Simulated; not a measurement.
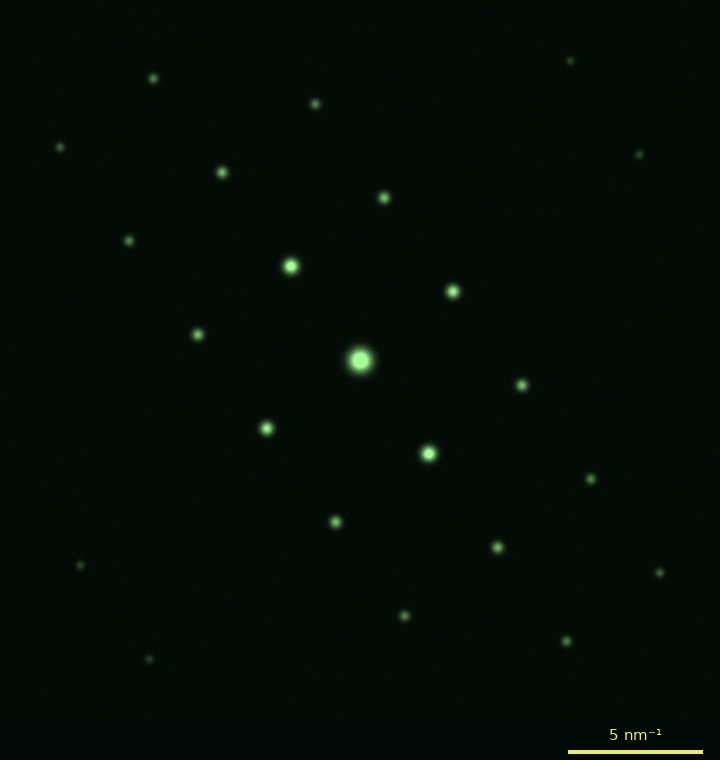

Simulated selected-area electron diffraction pattern (200 kV, kinematic approximation, thin crystal, B = 0.5 Å² for all atoms).

Candidate phases (model or computed cells):
A. Al, space group P6/mmm (No. 191), a = 4.58 Å, c = 2.84 Å (hexagonal axes)
B. Al, space group Pm-3n (No. 223), a = 5.14 Å
C. C, space group P6_3/mmc (No. 194), a = 1.72 Å, c = 16.41 Å (hexagonal axes)
D. Al, space group Fm-3m (No. 225), a = 4.065 Å

**Identify the phase and the zone axis.**

Candidate A (Al), along [212] or an equivalent direction. The spots form a rectangular net (close to square) whose two shortest vectors correspond to d = 2.31 Å and 2.29 Å, 90.0° apart. They index as -1 0 1 and -1 2 0; no zone of the other candidates with indices up to 3 has this net. Some points of the net are extinct or too weak to see.

Time and hardware: 4 timed runs behind this took 1.3 s to 2.7 min of wall time each, on 1 to 4 threads of Intel Xeon Platinum 8259CL (Skylake/Cascade Lake), where recorded. Some hosts were shared, so the times are rough. The program was a development build.
